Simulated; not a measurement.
AlGaP2: geometry relaxation (part 2 of 2)

The same run, continued: AlGaP2 (P-4m2, 16 atoms in the cell); DFT PBEsol, scalar-relativistic, plane waves, PAW, no spin polarisation; cutoff 420 eV, 8×8×2 k-mesh, Gaussian smearing of 0.02 eV. The structure derives from an entry of the Crystallography Open Database. It belongs to a series of runs on one base structure; here: superlattice of 4 and 4 planes along [0 0 1].

Geometry of the input (Å; fractional positions):
```
3.8568  0.0000  0.0000
0.0000  3.8568  0.0000
0.0000  0.0000  21.8172
Al 0.0000  0.0000  0.0000
Al 0.5000  0.5000  0.1250
P  0.0000  0.5000  0.0625
P  0.5000  1.0000  0.1875
Al 0.0000  0.0000  0.2500
Al 0.5000  0.5000  0.3750
P  0.0000  0.5000  0.3125
P  0.5000  1.0000  0.4375
Ga 0.0000  0.0000  0.5000
Ga 0.5000  0.5000  0.6250
P  0.0000  0.5000  0.5625
P  0.5000  1.0000  0.6875
Ga 0.0000  0.0000  0.7500
Ga 0.5000  0.5000  0.8750
P  0.0000  0.5000  0.8125
P  0.5000  1.0000  0.9375
```

Output, continued
```
--- Stress (GPa, compression-positive) ---
       -0.017390       0.000000      -0.000000
        0.000000      -0.017390       0.000000
       -0.000000       0.000000       0.025943
  P = ⅓ Tr σ = -0.0029 GPa (-0.029 kbar)
--- Band table (eV; the first three rows and the last of 30) ---
  k-point 0: bands = ["-8.4314", "-8.4123", "-8.3745", "-8.3334", "-8.3182", "-8.3182", "-8.3095", "-8.3095", "-8.2851", "-8.2851", "-8.2603", "-8.2603", "-8.2591", "-8.2556", "-8.2369", "-8.2243", "-8.2235", "-8.2215", "-8.2069", "-8.1964", "-6.1799", "-5.8333", "-5.6442", "-5.0684", "-5.0102", "-4.0339", "-4.0179", "-3.3407", "-0.1991", "0.8550", "1.0116", "2.6893", "2.7261", "3.5511", "3.5511", "3.8099", "3.8099", "3.8284", "3.8284", "4.4800", "4.4800", "4.4900", "4.4900", "4.6345", "4.6493", "5.3684", "5.3684", "5.4344", "5.4344", "6.0202", "6.0458", "6.0458", "7.3533", "7.6615", "7.7703", "8.0475", "8.2727", "8.3182", "8.3739", "8.5933", "8.6819", "9.4089", "9.4993", "9.7019", "9.7565", "9.9044", "9.9532", "10.1448"]
  k-point 1: bands = ["-8.4314", "-8.4123", "-8.3745", "-8.3334", "-8.3182", "-8.3182", "-8.3095", "-8.3095", "-8.2851", "-8.2851", "-8.2603", "-8.2603", "-8.2591", "-8.2556", "-8.2369", "-8.2243", "-8.2235", "-8.2215", "-8.2069", "-8.1964", "-6.1759", "-5.8782", "-5.4691", "-5.3979", "-4.5974", "-4.5068", "-3.6204", "-3.4877", "-0.1069", "0.4639", "1.6733", "1.8730", "3.5731", "3.5731", "3.5812", "3.6839", "3.6839", "3.7770", "4.0721", "4.0721", "4.1339", "4.1339", "4.8949", "4.8949", "4.9776", "4.9776", "5.3481", "5.6908", "5.6908", "5.7406", "5.9803", "5.9803", "7.3495", "7.6720", "7.8693", "7.9432", "8.1671", "8.2613", "8.5858", "8.7913", "8.9441", "9.1726", "9.1855", "9.2462", "9.9187", "10.0157", "10.1992", "10.2569"]
  k-point 2: bands = ["-8.4270", "-8.4094", "-8.3735", "-8.3353", "-8.3260", "-8.3163", "-8.3104", "-8.3090", "-8.2893", "-8.2863", "-8.2669", "-8.2627", "-8.2545", "-8.2521", "-8.2341", "-8.2256", "-8.2246", "-8.2201", "-8.2079", "-8.1985", "-6.0471", "-5.7092", "-5.5287", "-4.9641", "-4.9087", "-3.9702", "-3.9566", "-3.3255", "-0.1615", "0.7578", "0.9564", "2.2475", "2.2965", "2.9803", "3.3638", "3.3723", "3.6580", "3.7918", "3.7987", "3.9069", "3.9219", "4.3992", "4.4105", "4.5497", "4.5602", "4.9845", "5.3832", "5.4475", "5.4874", "5.6350", "5.7780", "6.0000", "7.7115", "8.0628", "8.1189", "8.7412", "8.7737", "8.8062", "8.8673", "9.2329", "9.2803", "9.3038", "9.4901", "10.1142", "10.1493", "10.1979", "10.2623", "10.2843"]
  k-point 29: bands = ["-8.4390", "-8.4304", "-8.4273", "-8.3656", "-8.3622", "-8.2791", "-8.2700", "-8.2700", "-8.2640", "-8.2617", "-8.2603", "-8.2603", "-8.2523", "-8.2523", "-8.2419", "-8.2419", "-8.2204", "-8.2204", "-8.1997", "-8.1997", "-3.3921", "-3.3829", "-3.3688", "-3.3216", "-3.3006", "-3.2745", "-3.2345", "-3.2263", "-0.5457", "-0.5457", "-0.4392", "-0.4392", "0.5232", "0.5232", "0.7188", "0.7188", "2.6748", "2.6748", "2.7416", "2.7416", "2.8559", "2.8723", "2.9573", "2.9632", "3.3855", "3.3855", "3.4005", "3.4296", "3.4432", "3.4432", "3.4577", "3.4840", "7.5463", "7.6147", "7.9245", "7.9578", "8.2197", "8.2197", "8.4679", "8.4679", "9.4285", "9.5146", "9.7878", "9.9294", "10.1197", "10.1197", "10.5117", "10.5117"]
--- Relaxed structure (2 steps of the walk, 2 accepted, 1 SCFs on fresh bases) ---
  F+E_penalty+E_count = -22999.14876601 eV   max|allowed force component| = 2.943e-3 eV/Å   (the final SCF, on the basis selected at the relaxed cell)
  cell:  # Å, volume = 324.6367 Å³
    - [3.8584101756179336, 0.0, -2.702229087837148e-35]
    - [0.0, 3.8584101756179336, 0.0]
    - [-1.5286116098793336e-34, 0.0, 21.8062439187472]
  atoms:
    - { symbol: Al, position: [9.46060334278428e-36, 0.0, -0.0010395433695880069] }
    - { symbol: Al, position: [0.49999999999999994, 0.49999999999999994, 0.1246403392458681] }
    - { symbol: P, position: [4.691288874102308e-35, 0.49999999999999994, 0.06178234215551071] }
    - { symbol: P, position: [0.49999999999999994, 0.9999999999999999, 0.18750000000000003] }
    - { symbol: Al, position: [-3.0234917899619856e-36, 0.0, 0.25035966075413196] }
    - { symbol: Al, position: [0.49999999999999994, 0.49999999999999994, 0.376039543369588] }
    - { symbol: P, position: [2.818674604190368e-35, 0.49999999999999994, 0.31321765784448935] }
    - { symbol: P, position: [0.49999999999999994, 0.9999999999999999, 0.4386552552526638] }
    - { symbol: Ga, position: [-3.02349178996198e-36, 0.0, 0.5010414727526437] }
    - { symbol: Ga, position: [0.49999999999999994, 0.49999999999999994, 0.625350866626921] }
    - { symbol: P, position: [-2.7991682055454515e-35, 0.49999999999999994, 0.5632203835716828] }
    - { symbol: P, position: [0.49999999999999994, 0.9999999999999999, 0.6875000000000001] }
    - { symbol: Ga, position: [-9.265539356335107e-36, 0.0, 0.7496491333730793] }
    - { symbol: Ga, position: [0.49999999999999994, 0.49999999999999994, 0.8739585272473566] }
    - { symbol: P, position: [9.46060334278429e-36, 0.49999999999999994, 0.8117796164283174] }
    - { symbol: P, position: [0.49999999999999994, 0.9999999999999999, 0.9363447447473363] }
--- Löwdin populations: 16 sites ---
  site symbol       q [e]
     0     Al      2.6235
     1     Al      2.6198
     2      P      5.3230
     3      P      5.3217
     4     Al      2.6198
     5     Al      2.6235
     6      P      5.3230
     7      P      5.1488
     8     Ga     12.9730
     9     Ga     12.9775
    10      P      4.9709
    11      P      4.9730
    12     Ga     12.9775
    13     Ga     12.9730
    14      P      4.9709
    15      P      5.1488
  spilling = 0.004157 (of n_electrons = 104.000000)
```

File populations.tsv
```
# site	symbol	l	j	q
# orbitals = lowdin
# n_electrons = 104.000000
# spilling = 0.004157
0	Al	0_3S	-	0.853386
0	Al	1_3P	-	1.770081
1	Al	0_3S	-	0.850513
1	Al	1_3P	-	1.769257
2	P	0_3S	-	1.334601
2	P	1_3P	-	3.988422
3	P	0_3S	-	1.334167
3	P	1_3P	-	3.987489
4	Al	0_3S	-	0.850513
4	Al	1_3P	-	1.769257
5	Al	0_3S	-	0.853386
5	Al	1_3P	-	1.770081
6	P	0_3S	-	1.334601
6	P	1_3P	-	3.988422
7	P	0_3S	-	1.328476
7	P	1_3P	-	3.820320
8	Ga	0_4S	-	1.083817
8	Ga	1_4P	-	1.905336
8	Ga	2_3D	-	9.983826
9	Ga	0_4S	-	1.086143
9	Ga	1_4P	-	1.907955
9	Ga	2_3D	-	9.983418
10	P	0_3S	-	1.322585
10	P	1_3P	-	3.648358
11	P	0_3S	-	1.322897
11	P	1_3P	-	3.650088
12	Ga	0_4S	-	1.086143
12	Ga	1_4P	-	1.907955
12	Ga	2_3D	-	9.983418
13	Ga	0_4S	-	1.083817
13	Ga	1_4P	-	1.905336
13	Ga	2_3D	-	9.983826
14	P	0_3S	-	1.322585
14	P	1_3P	-	3.648358
15	P	0_3S	-	1.328476
15	P	1_3P	-	3.820320
```

Trajectory as extended XYZ (Å, eV, eV/Å), 3 frames, from step=1 to step=3
```
16
Lattice="3.8568 0.0000 0.0000 0.0000 3.8568 0.0000 0.0000 0.0000 21.8172" Properties=species:S:1:pos:R:3:forces:R:3 step=1 energy=-22999.14550 pressure_GPa=0.04
Al    0.0000    0.0000    0.0000    0.0000   0.0000  -0.0400
Al    1.9284    1.9284    2.7271    0.0000   0.0000  -0.0011
P     0.0000    1.9284    1.3636    0.0000   0.0000  -0.0082
P     1.9284    3.8568    4.0907    0.0000   0.0000   0.0000
Al    0.0000    0.0000    5.4543    0.0000   0.0000   0.0011
Al    1.9284    1.9284    8.1814    0.0000   0.0000   0.0400
P     0.0000    1.9284    6.8179    0.0000   0.0000   0.0082
P     1.9284    3.8568    9.5450    0.0000   0.0000   0.0445
Ga    0.0000    0.0000   10.9086    0.0000   0.0000   0.0402
Ga    1.9284    1.9284   13.6357    0.0000   0.0000  -0.0026
P     0.0000    1.9284   12.2722    0.0000   0.0000   0.0104
P     1.9284    3.8568   14.9993    0.0000   0.0000   0.0000
Ga    0.0000    0.0000   16.3629    0.0000   0.0000   0.0026
Ga    1.9284    1.9284   19.0900    0.0000   0.0000  -0.0402
P     0.0000    1.9284   17.7265    0.0000   0.0000  -0.0104
P     1.9284    3.8568   20.4536    0.0000   0.0000  -0.0445
16
Lattice="3.8584 0.0000 0.0000 0.0000 3.8584 0.0000 0.0000 0.0000 21.8062" Properties=species:S:1:pos:R:3:forces:R:3 step=2 energy=-22999.14877 pressure_GPa=-0.00
Al    0.0000    0.0000   -0.0227    0.0000   0.0000   0.0026
Al    1.9292    1.9292    2.7179    0.0000   0.0000  -0.0004
P     0.0000    1.9292    1.3472    0.0000   0.0000  -0.0007
P     1.9292    3.8584    4.0887    0.0000   0.0000   0.0000
Al    0.0000    0.0000    5.4594    0.0000   0.0000   0.0004
Al    1.9292    1.9292    8.2000    0.0000   0.0000  -0.0026
P     0.0000    1.9292    6.8301    0.0000   0.0000   0.0007
P     1.9292    3.8584    9.5654    0.0000   0.0000   0.0029
Ga    0.0000    0.0000   10.9258    0.0000   0.0000   0.0013
Ga    1.9292    1.9292   13.6366    0.0000   0.0000  -0.0002
P     0.0000    1.9292   12.2817    0.0000   0.0000   0.0000
P     1.9292    3.8584   14.9918    0.0000   0.0000   0.0000
Ga    0.0000    0.0000   16.3470    0.0000   0.0000   0.0002
Ga    1.9292    1.9292   19.0578    0.0000   0.0000  -0.0013
P     0.0000    1.9292   17.7019    0.0000   0.0000   0.0000
P     1.9292    3.8584   20.4182    0.0000   0.0000  -0.0029
16
Lattice="3.8584 0.0000 0.0000 0.0000 3.8584 0.0000 0.0000 0.0000 21.8062" Properties=species:S:1:pos:R:3:forces:R:3 step=3 energy=-22999.14877 pressure_GPa=-0.00
Al    0.0000    0.0000   -0.0227    0.0000   0.0000   0.0026
Al    1.9292    1.9292    2.7179    0.0000   0.0000  -0.0004
P     0.0000    1.9292    1.3472    0.0000   0.0000  -0.0007
P     1.9292    3.8584    4.0887    0.0000   0.0000   0.0000
Al    0.0000    0.0000    5.4594    0.0000   0.0000   0.0004
Al    1.9292    1.9292    8.2000    0.0000   0.0000  -0.0026
P     0.0000    1.9292    6.8301    0.0000   0.0000   0.0007
P     1.9292    3.8584    9.5654    0.0000   0.0000   0.0029
Ga    0.0000    0.0000   10.9258    0.0000   0.0000   0.0013
Ga    1.9292    1.9292   13.6366    0.0000   0.0000  -0.0002
P     0.0000    1.9292   12.2817    0.0000   0.0000   0.0000
P     1.9292    3.8584   14.9918    0.0000   0.0000   0.0000
Ga    0.0000    0.0000   16.3470    0.0000   0.0000   0.0002
Ga    1.9292    1.9292   19.0578    0.0000   0.0000  -0.0013
P     0.0000    1.9292   17.7019    0.0000   0.0000   0.0000
P     1.9292    3.8584   20.4182    0.0000   0.0000  -0.0029
```

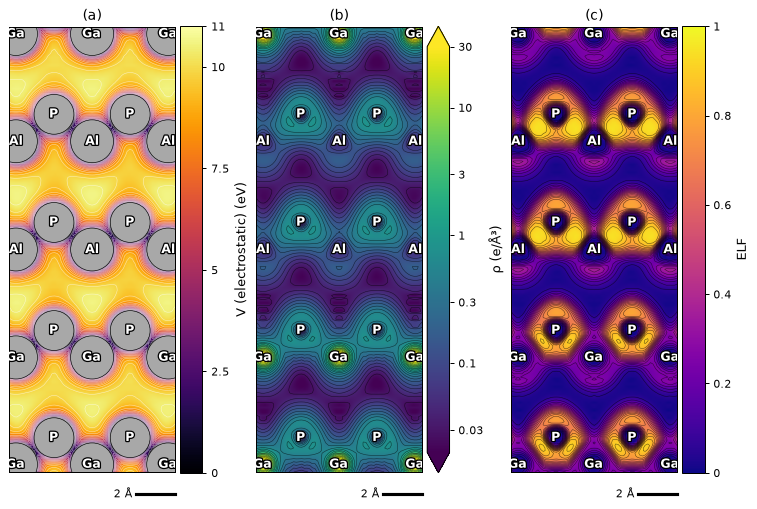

Figure 1. (a) electrostatic potential energy of an electron; (b) valence electron density; (c) electron localisation function on the (100) plane of the conventional cell. Grey discs, where drawn, cover atomic cores. Atoms in the plane: Al, P and Ga. Ga–P (2.36 Å): ρ is about 0.55 e/Å³ halfway; the ELF is about 0.75 at the midpoint. Away from the nuclei the density in this plane falls to 0.008 e/Å³ at its lowest. The strong features right at Ga lie inside the PAW spheres (semicore, d or f shells) and say nothing about bonding. Outside the cores the potential energy rises away from the atoms and is highest about 2.4 Å from the nearest atoms; outside the discs it spans about 11 eV, and its zero is arbitrary. The fields are those of the smooth PAW valence density.

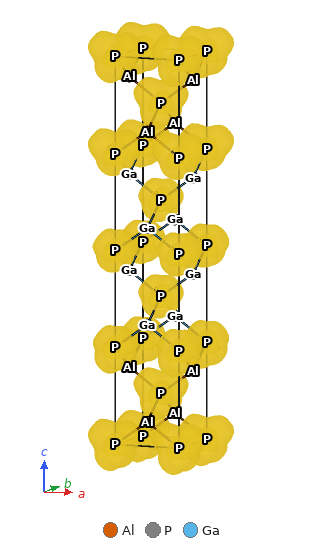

Figure 2. Isosurface of the electron localisation function at 0.7 (yellow), seen slightly off an axis. Core shells and regions of very low density are left out. Sticks mark near contacts. The outline is the cell set on symmetry axes. Profiles from the grid: Ga–P (2.36 Å): the ELF is about 0.75 at the midpoint.

Cost: the PBEsol cell relaxation behind this (16 atoms in its input) took 1.9 min on 2 threads of Arm Neoverse V2, with a peak memory of 0.87 GiB. Command: `dft run input.yaml --threads 2 --pin off --max-ram 5120MiB --backend cpu --events-out ev --progress --plain --runs-dir out`. The host was shared, and the program was a development build.
